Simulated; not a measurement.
System: TiAl, space group P-6m2 (No. 187).

Structure:
```yaml
crystal:
  lattice:
    - [2.86726, 0.00000, 0.00000]
    - [-1.43363, 2.48312, 0.00000]
    - [0.00000, 0.00000, 4.67808]
  atoms:
    - { symbol: Ti, position: [0.00000, 0.00000, 0.00000] }
    - { symbol: Al, position: [0.33333, 0.66667, 0.50000] }
```

Computed with an electronic-structure code: deformation of a crystal at fixed volume, lengths along the axis scaled against those across it, fractional coordinates fixed, by plane-wave density functional theory with PAW datasets, free energies less that of the undisturbed cell, pressure positive in compression; scalar-relativistic. Level: r2SCAN, no spin polarisation.

wave cutoff 500 eV; k mesh 24×24×12; occupations Gaussian; smearing width 0.15 eV; k shift (0, 0, 0) (mesh steps); start as given; path axial; axis direction (0, 0, 1) (Cartesian unit vector).

Predict the energy change and pressure against relative axial ratio. The relative axial ratio takes the values 0.80, 0.85, 0.92, 0.96, 1.00, 1.05, 1.10, 1.20, 1.30.

The energy change is 199 meV/atom at relative axial ratio 0.80 and 458 meV/atom at 1.30; the lowest computed point is at relative axial ratio 1.00 (0 meV/atom), in a single well. The pressure goes from 3.911 GPa at relative axial ratio 0.80 to 4.215 GPa at 1.30, not monotonically, with a low of −1.389 GPa at 1.05, and changes sign near 0.94 and 1.16.

| axial ratio relative to the start | energy change (meV/atom) | pressure (GPa) |
| --- | --- | --- |
| 0.80 | 199 | 3.911 |
| 0.85 | 103 | 2.251 |
| 0.92 | 23 | 0.335 |
| 0.96 | 3 | −0.482 |
| 1.00 | 0 | −1.069 |
| 1.05 | 19 | −1.389 |
| 1.10 | 65 | −1.144 |
| 1.20 | 228 | 0.830 |
| 1.30 | 458 | 4.215 |

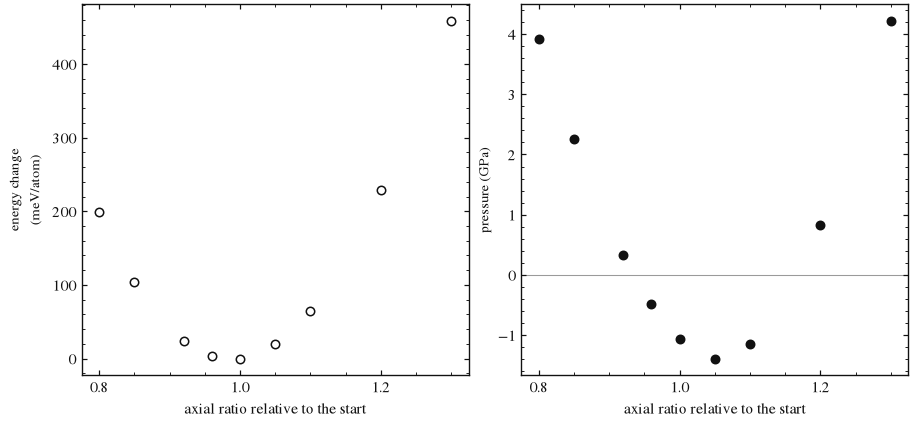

Keep in mind: reference crystal is not relaxed; the atomic fractions, and in a volume scan the shape, are frozen while scaling, which makes layered, chain and framework solids too stiff.

Timing: 9 of the runs behind this (r2SCAN single point; inputs of 2 atoms) took 13 to 19 s of wall time each (median 15 s), on one thread of Intel Xeon 6975P-C (Granite Rapids). Launch command: `dft run input.yaml --threads 1 --pin off --max-ram 2560MiB --backend cpu --events-out ev --progress --plain --runs-dir out`. The hosts were shared, so the times are rough. The program was a development build.
